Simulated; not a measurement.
```yaml
crystal:
  lattice:
    - [3.99031, 0.00000, 0.00000]
    - [-1.99516, 3.45571, 0.00000]
    - [0.00000, 0.00000, 26.41238]
  atoms:
    - { symbol: B, position: [0.33333, 0.66667, 0.16667] }
    - { symbol: B, position: [0.00000, 0.00000, 0.50000] }
    - { symbol: B, position: [0.66667, 0.33333, 0.83333] }
    - { symbol: Br, position: [0.00000, 0.00000, 0.00000] }
    - { symbol: Br, position: [0.66667, 0.33333, 0.33333] }
    - { symbol: Br, position: [0.33333, 0.66667, 0.66667] }
    - { symbol: Eu, position: [0.00000, 0.00000, 0.24943] }
    - { symbol: Eu, position: [0.66667, 0.33333, 0.58276] }
    - { symbol: Eu, position: [0.33333, 0.66667, 0.91610] }
    - { symbol: Eu, position: [0.66667, 0.33333, 0.08390] }
    - { symbol: Eu, position: [0.33333, 0.66667, 0.41724] }
    - { symbol: Eu, position: [0.00000, 0.00000, 0.75057] }
    - { symbol: N, position: [0.33333, 0.66667, 0.11564] }
    - { symbol: N, position: [0.00000, 0.00000, 0.44897] }
    - { symbol: N, position: [0.66667, 0.33333, 0.78230] }
    - { symbol: N, position: [0.33333, 0.66667, 0.21770] }
    - { symbol: N, position: [0.00000, 0.00000, 0.55103] }
    - { symbol: N, position: [0.66667, 0.33333, 0.88436] }
```

Space group R-3m; a cell that goes back to a database of computed crystals (as listed there, or changed since), not necessarily the ambient phase; Hubbard U of 3 eV on Eu f only; spin-polarised.

Level of theory: DFT PBEsol+U, scalar-relativistic, plane waves, PAW.

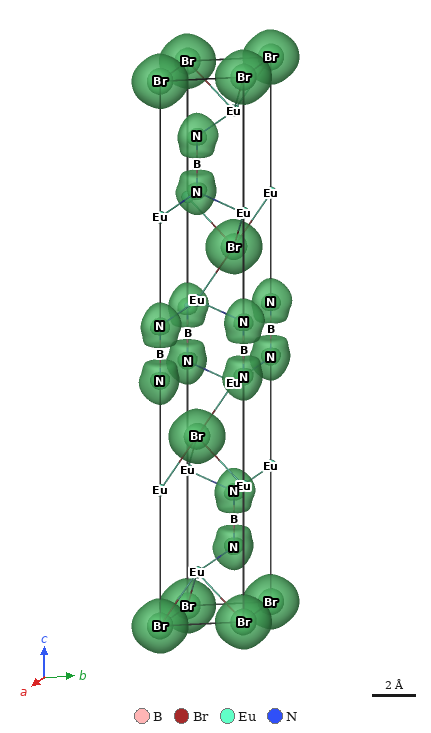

Eu$_{2}$BBrN$_{2}$. Isosurface of the ELF at 0.7 (green), seen slightly off an axis. Core shells and regions of very low density are left out. Sticks mark near contacts.

Question: Identify the bonds, lone pairs and shells in this picture.

Answer: The ELF exceeds this value in six regions on N in which the atom's valence shell and bonds are merged and three regions wrapped around Br (the valence shell of each), counted in one cell of 18 atoms. Regions shared between cells count once.

Values along some short contacts:
B–N (1.35 Å): the ELF peaks at about 0.85 between the atoms (inside overlapping PAW spheres, so only a guide): a polar covalent bond. Eu–N (2.45 Å): the ELF peaks at about 0.85 in the valence shell of N, 0.7 Å from its nucleus, and drops to about 0.15 between the two atoms: no shared electron pair shows on this line.

The PBEsol+U cell relaxation behind this (6 atoms in its input) took 44 s (wall time) on 8 threads of Intel Xeon 6975P-C (Granite Rapids), with a peak memory of 1.4 GiB. Command: `dft run input.yaml --threads 8 --pin off --max-ram 14336MiB --backend cpu --events-out ev --progress --plain --runs-dir out`. The host was shared with other jobs. The program was a development build.
